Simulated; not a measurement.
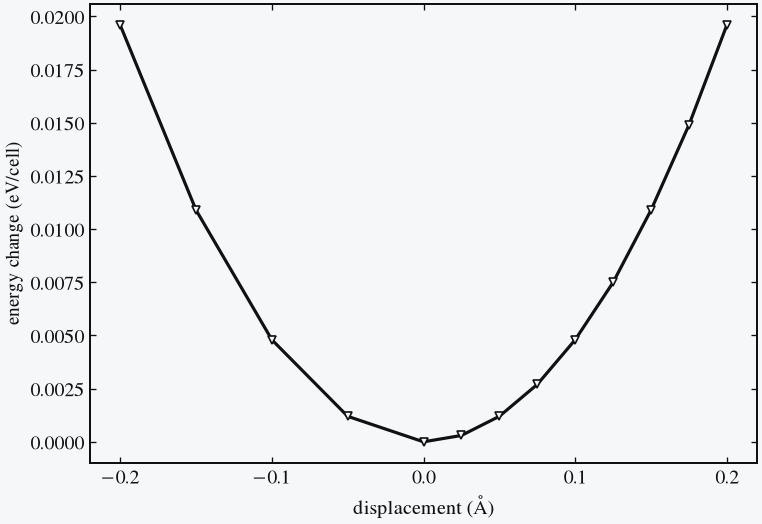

The plot gives the computed energy change against displacement.

How it was computed, with an electronic-structure code: all atoms of one element of a crystal moved along a line, all else fixed, by plane-wave density functional theory with PAW datasets, free energies less that of the undisturbed cell, pressure positive in compression; scalar-relativistic. Level: PBE, no spin polarisation.

> For which of these solids was it computed?
A. ZrC, Fm-3m (No. 225), 13.0 Å³/atom, moved element C, direction [0.0, 0.0, 1.0]
B. LiH, Fm-3m (No. 225), 8.4 Å³/atom, moved element Li, direction [0.0, -0.70711, -0.70711]
C. PbO, P4/nmm (No. 129), 19.8 Å³/atom, moved element O, direction [0.0, 0.0, 1.0]

B, LiH: energy change from 0.0000 eV/cell to 0.0196 eV/cell. The others give: ZrC, energy change from 0.0000 eV/cell to 0.0344 eV/cell; PbO, energy change from 0.0000 eV/cell to 0.3366 eV/cell.

For LiH, limits of the calculation: reference crystal is not relaxed.

For PbO, limits of the calculation: reference crystal is not relaxed.

For ZrC, limits of the calculation: reference crystal is not relaxed.

Timing: 27 of the runs behind this (PBE single point; inputs of 2 to 4 atoms) took 0.43 to 16 s of wall time each (median 11 s), on one thread of Arm Neoverse V1 or Arm Neoverse V2. The hosts were shared, so the times are rough. The program was a development build.
